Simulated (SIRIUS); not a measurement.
## Energy of GaN along an even scaling of the cell

System: GaN (2 atoms in the cell).
Method: Kohn-Sham DFT of a periodic cell, PBEsol, dojo-sr-pbesol-0.4.1-standard, no spin polarisation (SIRIUS 7.10.0).

The 7 runs differ only in the geometry, by an even scaling of the cell at fixed fractional positions. The structure derives from a Materials Project entry.

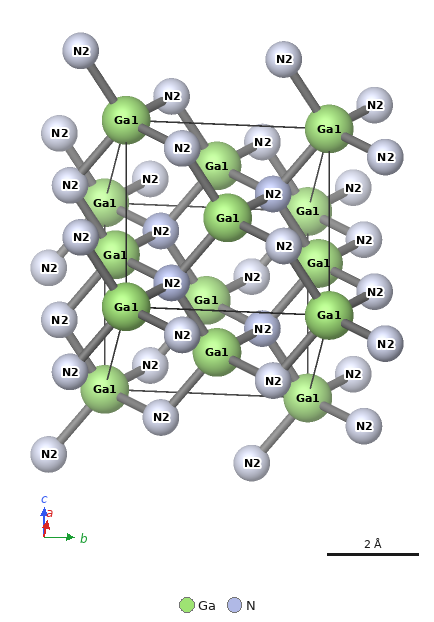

Figure 1. The structure of run 4 (ball-and-stick view of the cell 4 times as large as that of the calculation, set on its symmetry axes, seen at an oblique angle; neighbours outside the cell are drawn fainter; atoms are numbered from 1 in the order of the input).

**Input of run 4**
```
{
  "control": {
    "processing_unit": "cpu",
    "verbosity": 2,
    "num_bands_to_print": 16,
    "print_forces": true,
    "print_stress": true
  },
  "parameters": {
    "electronic_structure_method": "pseudopotential",
    "xc_functionals": ["XC_GGA_X_PBE_SOL", "XC_GGA_C_PBE_SOL"],
    "gk_cutoff": 9.2,
    "pw_cutoff": 18.4,
    "ngridk": [10, 10, 10],
    "shiftk": [0, 0, 0],
    "smearing": "fermi_dirac",
    "smearing_width": 0.0018374661,
    "num_bands": 16,
    "num_mag_dims": 0,
    "num_dft_iter": 100,
    "energy_tol": 1e-08,
    "density_tol": 1e-06
  },
  "iterative_solver": {
    "type": "davidson",
    "min_tolerance": 1e-09,
    "tolerance_scale": [0.1, 0.25]
  },
  "mixer": {
    "type": "anderson",
    "beta": 0.7,
    "max_history": 8
  },
  "settings": {
    "tol_ne": 1e-10,
    "pseudo_grid_cutoff": 6.5
  },
  "unit_cell": {
    "lattice_vectors": [
      [0.0, 4.258498969853, 4.258498969853],
      [4.258498969853, 0.0, 4.258498969853],
      [4.258498969853, 4.258498969853, 0.0]
    ],
    "atom_coordinate_units": "lattice",
    "atom_types": ["Ga", "N"],
    "atom_files": {
      "Ga": "Ga.json",
      "N": "N.json"
    },
    "atoms": {
      "Ga": [
        [0.0, 0.0, 0.0]
      ],
      "N": [
        [0.25, 0.25, 0.25]
      ]
    }
  }
}
```

Command:
```bash
upf_to_json Ga.upf
upf_to_json N.upf
OMP_NUM_THREADS=1 sirius.scf --input=sirius.json --output=out.json --task=0
```

Lattice vectors (Å) and fractional positions of run 4:
```
   0.000000    2.253501    2.253501
   2.253501    0.000000    2.253501
   2.253501    2.253501    0.000000
Ga  0.000000  0.000000  0.000000
N   0.250000  0.250000  0.250000
```

Run 5 differs from it as follows:
```diff
-      [0.0, 4.258498969853, 4.258498969853],
-      [4.258498969853, 0.0, 4.258498969853],
-      [4.258498969853, 4.258498969853, 0.0]
+      [0.0, 4.28670177166, 4.28670177166],
+      [4.28670177166, 0.0, 4.28670177166],
+      [4.28670177166, 4.28670177166, 0.0]
```

**Results, with one run withheld**

```csv
run,volume per atom (Å³),"free energy per atom, from the lowest run given (meV)",pressure (GPa),gap on the mesh (eV)
1,10.757,22.51,12.11,2.11
2,10.986,8.70,7.29,1.97
3,11.215,1.42,2.96,1.84
4,11.444,0.00,−0.93,1.71
5,11.673,?,?,?
6,11.902,12.39,−7.54,1.45
7,12.131,25.18,−10.34,1.33
```

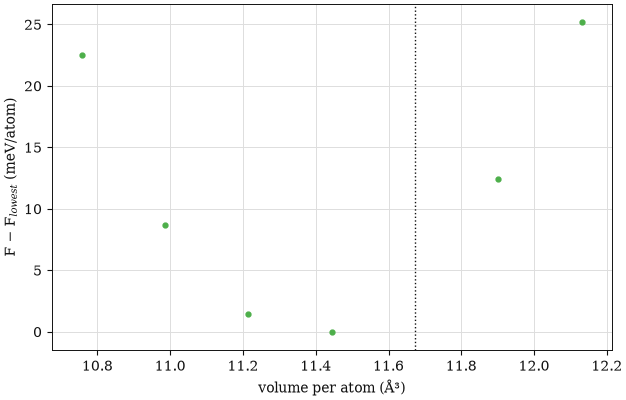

Figure 2. Free energy per atom of the runs given; the dotted line marks run 5.

Estimate the energy of run 5 from the others.

A cubic polynomial in V^(−2/3) (the Birch–Murnaghan form), fitted to the 6 runs given, misses them by under 0.01 meV per atom. With x = V^(−2/3) − 0.19755 Å⁻², it reads F = −0.1601 − 9.0036 x + 3.8434e+05 x² + 3.7234e+05 x³ (meV per atom). At run 5 it gives 3.84 meV per atom, and the run itself gives 3.84. The slope of the fit gives a pressure −dF/dV of −4.39 GPa there, and the run prints −4.41 GPa. The fit has its minimum at 11.388 Å³ per atom, where V d²F/dV² gives 188 GPa: the bulk modulus at this level, since symmetry fixes the shape and the positions. The gap on the mesh goes, without turning, from 2.11 eV in run 1 to 1.33 eV in run 7; run 5 has 1.58 eV. These are gaps of this functional on this mesh, which can miss the band edges; they aren't the measured gap.

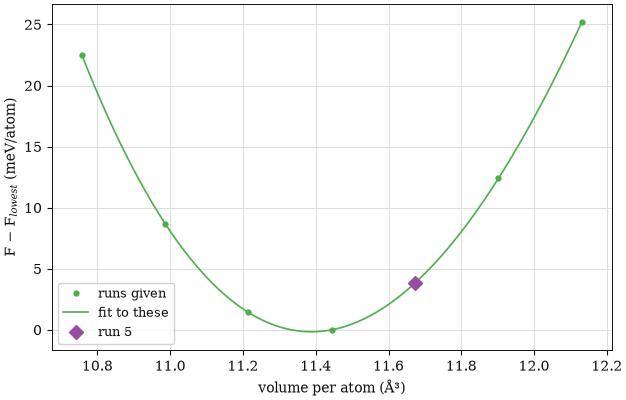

Figure 3. The fit and the withheld run.

**Some lines of the output (run 5)**
```
[...]
[find] Total energy                   :     -86.72991538 (Ha),    -173.45983077 (Ry)
[find] Free energy (E-TS)             :     -86.72991538 (Ha),    -173.45983077 (Ry)
[find] band gap (eV)                  :       1.57705870
[find] Efermi                         :       0.40327969
[find] Total energy                   :     -86.72991539 (Ha),    -173.45983078 (Ry)
[find] Free energy (E-TS)             :     -86.72991539 (Ha),    -173.45983078 (Ry)
[find] band gap (eV)                  :       1.57714424
[find] Efermi                         :       0.40327712
[find] band gap (eV)                  :       1.57717566
[find] Efermi                         :       0.40327592
[find] band gap (eV)                  :       1.57715572
[find] Efermi                         :       0.40327664
[find] band gap (eV)                  :       1.57716181
[find] Efermi                         :       0.40327648
```

Time and hardware: 7 timed runs behind this (PBEsol single point; inputs of 2 atoms) took 31 to 34 s of wall time each (median 32 s), on one thread of Arm Neoverse V2. The hosts were shared with other jobs, which can slow a run.
